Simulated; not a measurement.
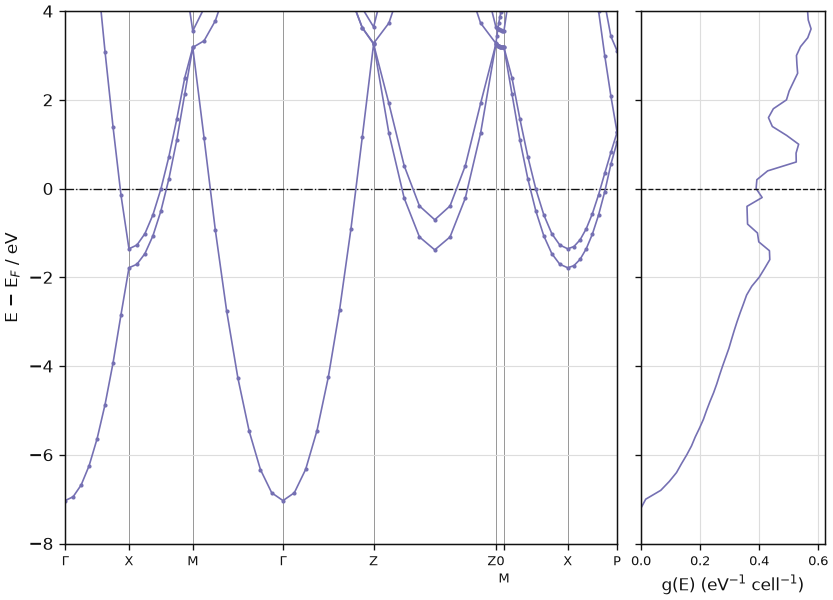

Band structure and density of states. Energies are counted from the Fermi level. The path runs straight from each named point to the next.

Which system does the plot belong to?
A. Sb, space group Im-3m (No. 229), 1 atom in the cell; PBE+SOC
B. Tl, space group Im-3m, 1 atom in the cell; LDA
C. Mg, space group I4/mmm, 1 atom in the cell; PBEsol

Answer. C. A metal: 2 bands cross the Fermi level along this path. Bands cross the Fermi level on Γ–X, X–M, M–Γ, Γ–Z, Z–Z0, M–X and X–P, and not on Z0–M. The density of states at the Fermi level is about 0.4 per eV and cell (mean within 0.25 eV).

Level of theory: DFT, PBEsol, all-electron LAPW, scalar-relativistic, no spin polarisation, 15×15×15 k mesh, Fermi-Dirac smearing of 0.05 eV.

Time and hardware: 3 timed runs behind this took 3.1 s to 2.3 min of wall time each, on one thread (processor not recorded). The program was a development build.
